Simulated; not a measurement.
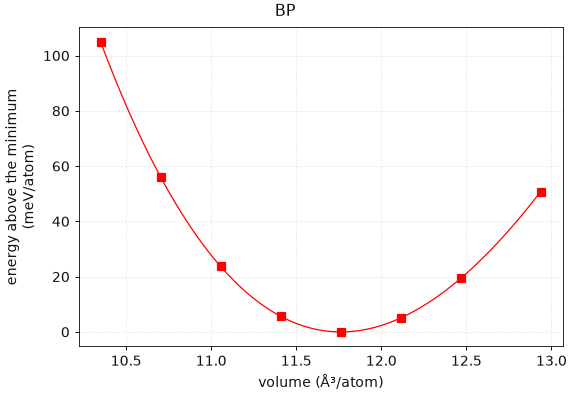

Plotted: energy above the minimum against volume for BP, space group F-43m (No. 216).

The given structure:
```
CELL_PARAMETERS angstrom
0.00000 2.27415 2.27415
2.27415 0.00000 2.27415
2.27415 2.27415 0.00000
ATOMIC_POSITIONS crystal
B 0.00000 0.00000 0.00000
P 0.25000 0.25000 0.25000
```

Method: third-order Birch-Murnaghan fit to density functional energies at scaled volumes of the given relaxed cell, shape and atoms relaxed at each volume (as far as symmetry leaves them free); energies count from the fitted minimum; plane waves with PAW datasets, Γ-centred k mesh. Level: PBE, no spin polarisation.

```json
{"setting": "wave cutoff", "value": "420 eV"}
{"setting": "k mesh", "value": "10×10×10"}
{"setting": "occupations", "value": "Gaussian"}
{"setting": "smearing width", "value": "0.02 eV"}
```

From this curve and the settings, what does the calculation give for the pressure and gap on the k mesh at the same points?

The pressure falls from 26.36 GPa at volume 10.350 Å³/atom to −12.84 GPa at 12.938 Å³/atom, and changes sign near 11.76 Å³/atom. The gap on the k mesh stays open and runs from 1.074 eV at volume 10.350 Å³/atom to 1.376 eV at 12.938 Å³/atom.

```tsv
volume (Å³/atom)	pressure (GPa)	gap on the k mesh (eV)
10.350	26.36	1.074
10.703	18.27	1.122
11.056	11.29	1.167
11.409	5.24	1.211
11.761	0.01	1.253
12.114	-4.51	1.292
12.467	-8.43	1.329
12.938	-12.84	1.376
```

Caveats: a crossing between the sampled k points may be missed.

Wall times with 2 atoms in the input, where recorded: PBE single point (7 runs), 0.58 to 0.65 s each; PBE cell relaxation, 2.7 s. They ran on one thread of AMD EPYC 9R45 (Zen 5). Launch command: `dft run input.yaml --threads 1 --pin off --max-ram 2560MiB --backend cpu --events-out ev --progress --plain --runs-dir out`. This isn't a like-for-like benchmark. The hosts were shared with other jobs. The program was a development build.
